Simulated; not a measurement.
**SiOs: densities and their changes**

Space group Pm-3m; the calculation finds a residual pressure of about 6 GPa at this fixed cell. The cell comes from a database of computed structures, not from a measurement.

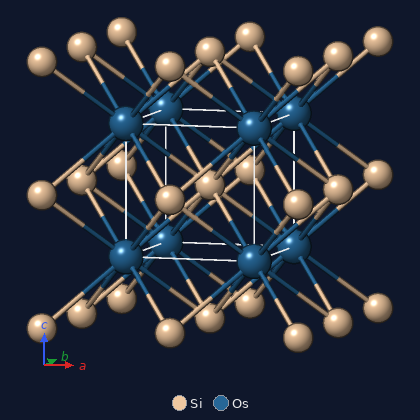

The conventional cell.

Input

```
crystal:
  lattice:
    - [2.937789, 0.0, 0.0]
    - [0.0, 2.937789, 0.0]
    - [0.0, 0.0, 2.937789]
  atoms:
    - { symbol: Si, position: [0.5, 0.5, 0.5] }
    - { symbol: Os, position: [0.0, 0.0, 0.0] }
basis:
  ecutwfc: 420
  fft_grid_basis: typed
kpoints:
  mp_grid: { grid: [12, 12, 12] }
hamiltonian:
  xc: pbe
  pseudopotentials: { kind: paw }
scf:
  occupations: { method: gaussian, width: 0.05 }
output:
  forces: true
  stress: true
  eigenvalues: true
  bader: true
  write_density: true
  volumetric_format: npy
  elf: true
```

Command:

```sh
dft run input.yaml --threads 1 --pin off --max-ram 2560MiB --backend cpu --events-out ev --progress --plain --runs-dir out
```

The picture shows the conventional cell (a = 2.94 Å, b = 2.94 Å, c = 2.94 Å, α = 90.00°, β = 90.00°, γ = 90.00°).

All numbers below come from an electronic-structure code, DFT PBE, scalar-relativistic, plane waves, PAW.

Core electrons are frozen (PAW), so the maps are meaningful between the atoms, not at the nuclei.

### 1. Bonding charge

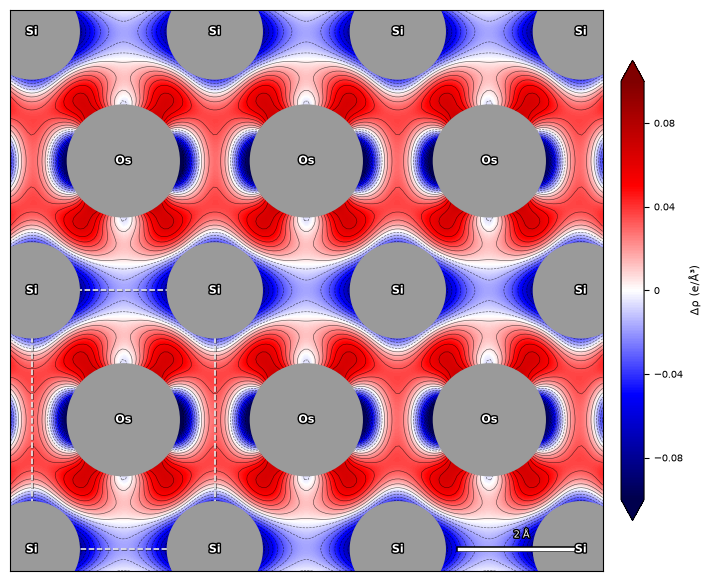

Bonding charge density, ρ(crystal) − Σ ρ(neutral atoms): a map on the (101) plane of the conventional cell, with grey discs over the atomic cores. Cores are masked to 0.8 Å (Si) and 0.9 Å (Os).

Q: Read the map: where is density gained and where lost?

A: Os–Si (2.54 Å): Δρ is +0.06 e/Å³ at the midpoint. Os–Os (2.94 Å): Δρ is +0.03 e/Å³ at the midpoint. Over the whole cell, outside the masked cores, the largest gain lies at the edge of the masked core of Os, and the largest loss lies there too, in other directions. The rearranged charge, half the integral of |Δρ|, is about 0.20 e an atom. Bader charges: Si +0.98 and Os −0.98 e. Among metals such charges hang on how the charge between the atoms is shared out.

### 2. States by energy

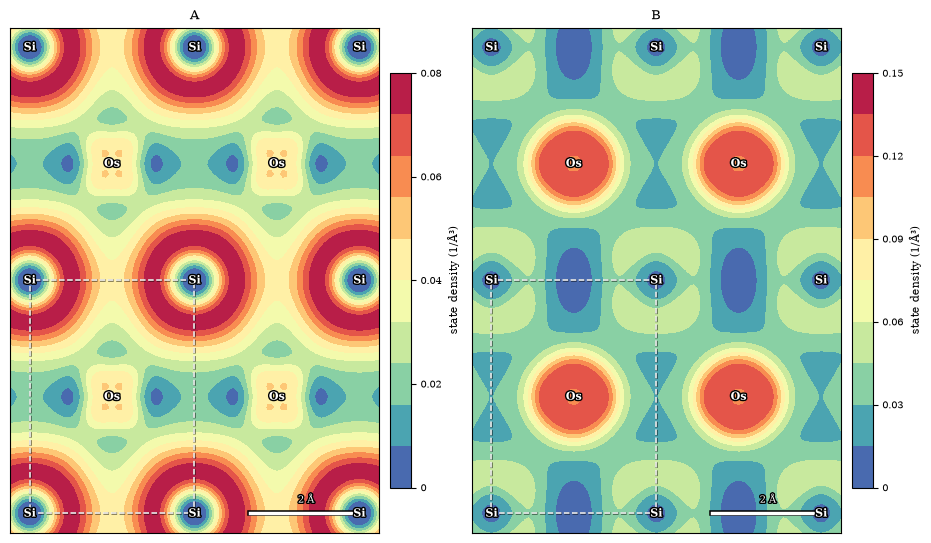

SiOs: densities of the states in two energy windows, on the (11̄0) plane of the conventional cell.

Q: The windows, about the Fermi level, are −14.1 to −9.4 eV and −0.25 to +0.25 eV. Which panel shows which?

A: Panel A: −14.1 to −9.4 eV, the lower third of the occupied valence band, mainly Si 3s (50 %), Os 5d (20 %) and Si 3p (15 %).
Panel B: −0.25 to +0.25 eV, the states at the Fermi level, mainly Os 5d (55 %), Si 3s (20 %) and Si 3p (20 %).
The characters are Löwdin shares on a minimal set of atomic orbitals. At the bottom of an sp band the diffuse p orbitals of such a set take a share of s-like charge between the atoms, so the p share there is overstated.

### 3. Another level of theory

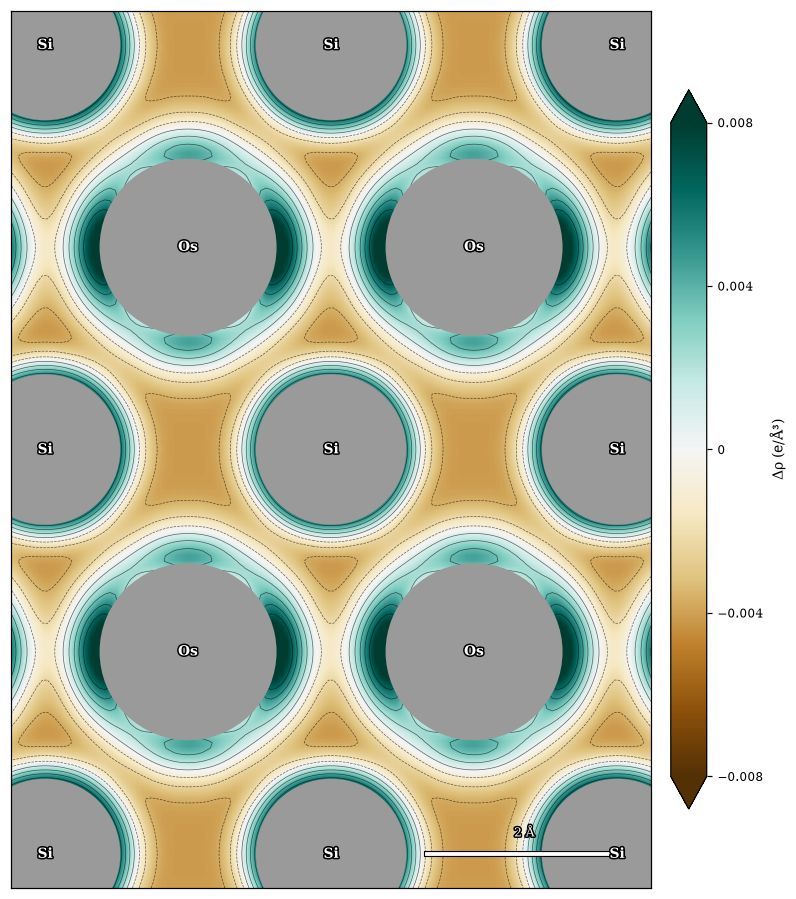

SiOs: difference of two self-consistent densities at the same geometry, ρ(LDA) − ρ(PBE), on the (011̄) plane of the conventional cell. Grey discs cover the cores, where the PAW densities can't be compared. Cores are masked to 0.8 Å (Si) and 0.9 Å (Os).

Both runs: unnamed code, scalar-relativistic, plane waves and PAW, same cutoff, k-points and PAW files (made with PBE).

Q: How does the change of level move the electrons?

A: Against PBE, and outside the masked cores, the largest gain lies at the edge of the masked core of Os, and the largest loss, 0.004 e/Å³, lies 1.5 Å from a silicon nucleus and 1.8 Å from an osmium one.
Bader charges are Si +0.98 and Os −0.98 e with PBE and Si +0.98 and Os −0.98 e with LDA. Among metals such charges hang on how the charge between the atoms is shared out.
At this volume the pressure is 6 GPa with PBE and −6 GPa with LDA.

### 4. Putting it together

LDA binds more tightly than PBE and wants a smaller cell, which shows in its lower pressure at this volume.

Run times: 28 s (base cell), 3.4 s (state densities) and 25 s (LDA), on 1 thread of Arm Neoverse N1, with other jobs on the host.
